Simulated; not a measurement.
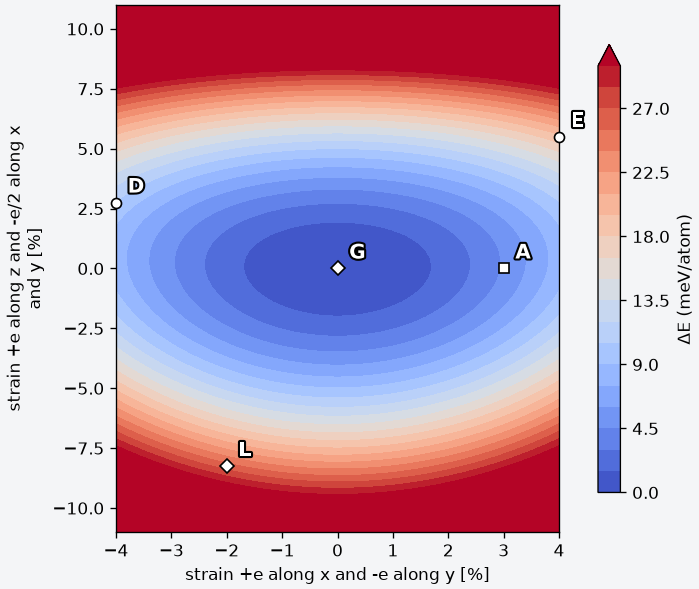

ZnSe (F-43m, No. 216; 2 atoms in the cell). The energy is mapped over two homogeneous strains. First axis: strain +e along x and -e along y. Second axis: strain +e along z and -e/2 along x and y. Nothing is relaxed (symmetry fixes all fractional coordinates). The scan uses a 9 × 9 grid; 45 points were computed and 36 follow by symmetry. Points are written as (first, second). Energies are in meV/atom, from the lowest grid point. Method: DFT LDA, scalar-relativistic, plane waves, PAW. Settings: cutoff 520 eV, k-mesh 8×8×8, gaussian smearing 0.05 eV, no spin polarisation.

In the figure: filled contours, one colour for all values above the top of the scale, lettered points. Between grid points the surface is interpolated.

**Is D the lowest point of the computed grid?**

No. D lies 10.4 meV/atom above the lowest grid point, which is at (0 %, 0.00 %).

**Which space group has the cell at each letter?**

A: F222; D: F222; E: F222; G: F-43m; L: F222.

PAW datasets: the set soft_1.

Cost: the run behind this (2 atoms in its input) took 4.7 min of wall time on one thread of Intel Xeon 6975P-C (Granite Rapids). The command was `dft run input.yaml --threads 1 --pin off --max-ram 2048MiB --backend cpu --events-out ev --progress --plain --runs-dir out`. The host was shared with other jobs. The program was a development build.
